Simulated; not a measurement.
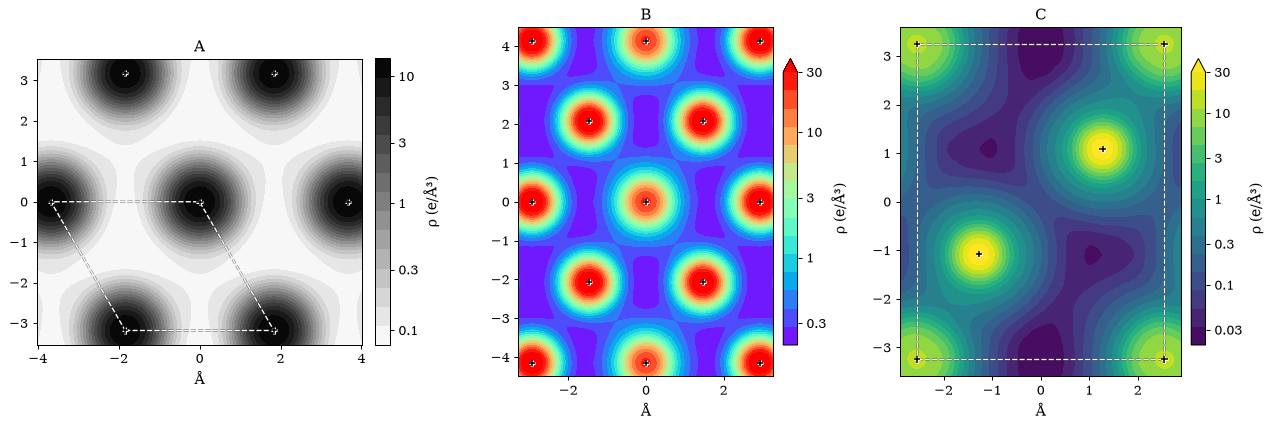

The valence charge density (pseudo) of 3 systems, each on a plane through atoms (crosses mark nuclei in the plane).

All numbers below come from Kohn-Sham DFT of a periodic cell, PBE, built-in PAW.

System 1: Ni3Sb, the (101) plane of the conventional cell. Space group Fm-3m; a structure from a database of computed crystals, not necessarily the ambient phase; computed pressure about 7 GPa in this cell; the program warned that a starting moment wasn't kept; spin-polarised, but the moments vanished.

```xyz
16
Lattice="5.8641 0.0000 0.0000 0.0000 5.8641 0.0000 0.0000 0.0000 5.8641" Properties=species:S:1:pos:R:3 pbc="T T T"
Sb    0.0000    0.0000    0.0000
Sb    2.9321    2.9321    0.0000
Sb    2.9321    0.0000    2.9321
Sb    0.0000    2.9321    2.9321
Ni    4.3981    1.4660    1.4660
Ni    1.4660    4.3981    1.4660
Ni    1.4660    1.4660    4.3981
Ni    4.3981    4.3981    4.3981
Ni    1.4660    1.4660    1.4660
Ni    4.3981    4.3981    1.4660
Ni    4.3981    1.4660    4.3981
Ni    1.4660    4.3981    4.3981
Ni    2.9321    0.0000    0.0000
Ni    0.0000    2.9321    0.0000
Ni    0.0000    0.0000    2.9321
Ni    2.9321    2.9321    2.9321
```

System 2: Gd, the (001) plane of the conventional cell. Space group R-3m; a structure from a database of computed crystals, not necessarily the ambient phase; spin-polarised.

System 3: PtSe2, the (110) plane of the conventional cell. Space group P-3m1; not relaxed (largest force 0.3 eV/Å); computed pressure about 5 GPa in this cell.

```
Pt Se
1.0
     3.74866    0.00000    0.00000
    -1.87433    3.24644    0.00000
     0.00000    0.00000    5.09552
Pt Se
1 2
Direct
  0.00000 0.00000 0.00000
  0.66667 0.33333 0.75000
  0.33333 0.66667 0.25000
```

### Match each panel to its system.

Panel A is system 2, Gd: the plane holds Gd. Gd–Gd (3.67 Å): ρ at the midpoint is about 0.09 e/Å³. Panel B is system 1, Ni3Sb: the plane holds Sb and Ni. Ni–Ni (2.54 Å): the density is about 0.29 e/Å³ at the midpoint. Panel C is system 3, PtSe2: the plane holds Pt and Se. Pt–Se (2.51 Å): ρ at the midpoint is about 0.58 e/Å³.

Cost: 3 timed runs behind this (PBE single point; inputs of 3 to 4 atoms) took 5.5 to 62 s of wall time each, on 1 to 2 threads of Arm Neoverse V1 or Intel Xeon at 2.3 GHz. Launch command of the longest: `dft run input.yaml --threads 2 --pin off --max-ram 5120MiB --backend cpu --events-out ev --progress --plain --runs-dir out`. The hosts were shared, so the times are rough. The program was a development build.
